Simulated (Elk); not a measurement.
System: HfTe₂, space group P-3m1 (No. 164).

Structure:
```
CELL_PARAMETERS angstrom
3.99240 0.00000 0.00000
-1.99620 3.45752 0.00000
0.00000 0.00000 7.03236
ATOMIC_POSITIONS crystal
Hf 0.00000 0.00000 0.00000
Te 0.66667 0.33333 0.75270
Te 0.33333 0.66667 0.24730
```

Computed with Elk 11.2.3 (patched build): all-electron LAPW DFT, no spin polarisation; energies at scaled volumes of the given cell, shape and fractions fixed, counted from the fit's minimum, third-order Birch-Murnaghan fit. Level: PBE.

| setting | value |
| --- | --- |
| k mesh | 8×8×4 |
| occupations | Fermi–Dirac |
| smearing width | 0.05 eV |
| potentials | APW+lo with extra local orbitals |
| program settings | rgkmax 8 |

Predict the energy against volume. The volume takes the values 30.42, 31.06, 31.71, 32.36, 33.00, 33.65, 34.30 Å³/atom.

A third-order Birch–Murnaghan fit gives V0 = 32.68 Å³/atom, B0 = 57.2 GPa and B′ = 4.6. The energy is 32.03 meV/atom at volume 30.42 Å³/atom and 13.01 meV/atom at 34.30 Å³/atom; the lowest computed point is at volume 32.36 Å³/atom (0.47 meV/atom), and no other minimum shows.

| volume (Å³/atom) | energy (meV/atom) |
| --- | --- |
| 30.42 | 32.03 |
| 31.06 | 16.10 |
| 31.71 | 5.21 |
| 32.36 | 0.47 |
| 33.00 | 0.73 |
| 33.65 | 4.88 |
| 34.30 | 13.01 |

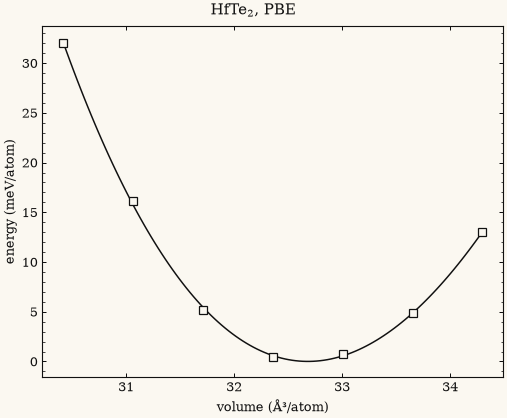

Note: basis light for moduli; shape and atomic fractions are frozen while scaling, which makes layered, chain and framework solids too stiff.

The PBE equation of state behind this (3 atoms in its input) took 4.2 min of wall time on 4 threads of Intel Xeon 6975P-C (Granite Rapids). Command: `OMP_NUM_THREADS=4 elk`. The host was shared, so the time is rough.
